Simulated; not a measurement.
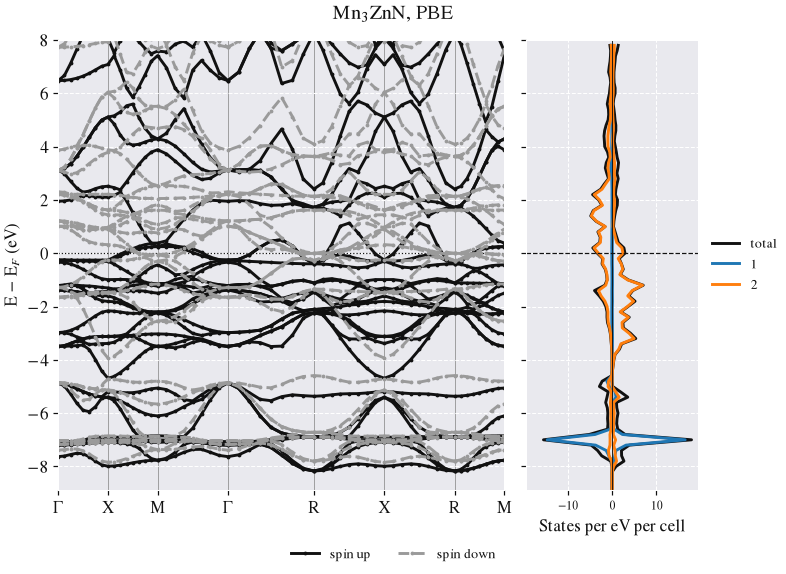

Band structure and density of states. Energies are counted from the Fermi level. The path runs straight from each named point to the next. The partial curves are projected on Löwdin-orthogonalised atomic shells. Spin-down states are drawn negative.

The material is Mn₃ZnN, space group Pm-3m, 5 atoms in the cell.

Method: DFT, PBE, PAW with the program's default frozen-core files, scalar-relativistic, spin-polarised, 9×9×9 k mesh, 420 eV cutoff, Fermi-Dirac smearing of 0.08 eV.

Question: Assign each number in the legend. The candidates: Mn, Zn.

Answer: 1 is Zn; 2 is Mn.

Question: Metal, semiconductor or insulator?

Answer: A metal: bands cross the Fermi level along this path.

The run may have settled in a state above the lowest, so this need not be the ground state. The cell is at −7 GPa in this functional.

The run behind this (5 atoms in its input) took 36 s on 2 threads (processor not recorded). The program was a development build.
